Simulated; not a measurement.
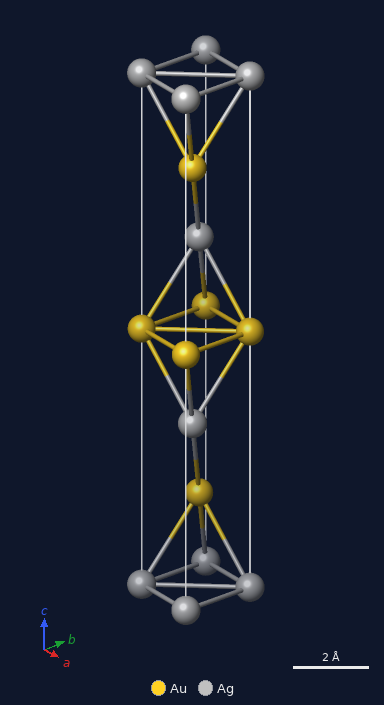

AgAu, space group R-3m (No. 166), a = 2.915 Å, b = 2.915 Å, c = 14.192 Å, α = 90.00°, β = 90.00°, γ = 120.00°. An orthographic ball-and-stick view of the structure, slightly off an axis. The frame is the conventional unit cell; atoms at its boundary are shown with their periodic copies. This one geometry was run with four functionals. The cell is a structure listed in the Materials Project. It needn't be the stable form of this composition.

Alike in all runs: unnamed code; potentials built-in PAW; cutoff 420 eV; k mesh 6 × 6 × 6 on the run's cell of 2 atoms; occupations fermi-dirac, width 0.05 eV; no spin polarisation; no spin-orbit coupling. All runs are metallic.

| level | pressure (GPa) |
| --- | --- |
| PBEsol | ? |
| LDA | -8.7 |
| HSE06 | 1.9 |
| PBE0 | 2.1 |

> Fill in the row of PBEsol.

Pressure -4.2 GPa. That is between LDA and HSE06 in pressure.

> Order the levels by the equilibrium volume that these pressures point to, smallest first.

LDA (-8.7 GPa), PBEsol (-4.2 GPa), HSE06 (1.9 GPa), PBE0 (2.1 GPa). A higher pressure at one volume points to a larger equilibrium volume, as long as the bulk moduli are alike; rows a few tenths of a GPa apart can't be told apart.

Notes on single rows: PBEsol, LDA, HSE06 and PBE0: the k mesh is coarse (spacing up to 0.42 Å⁻¹), so the values aren't converged; HSE06 and PBE0: the k mesh is coarse (spacing up to 0.42 Å⁻¹), so the values aren't converged, least of all with exact exchange.

Caveat: rows whose functional differs from that of their potentials carry a shift in pressure and volume, which can reorder them; spin-orbit coupling is left out, which matters for Au, if less for volumes and forces than for levels.

Cost: 4 timed runs behind this (inputs of 2 atoms) took 4.1 to 75 s of wall time each, on 2 threads of Intel Xeon at 2.5 GHz (Skylake/Cascade Lake). Launch command: `dft run input.yaml --threads 2 --pin off --max-ram 5632MiB --backend cpu --events-out ev --progress --plain --runs-dir out`. The hosts were shared, so the times are rough. The program was a development build.
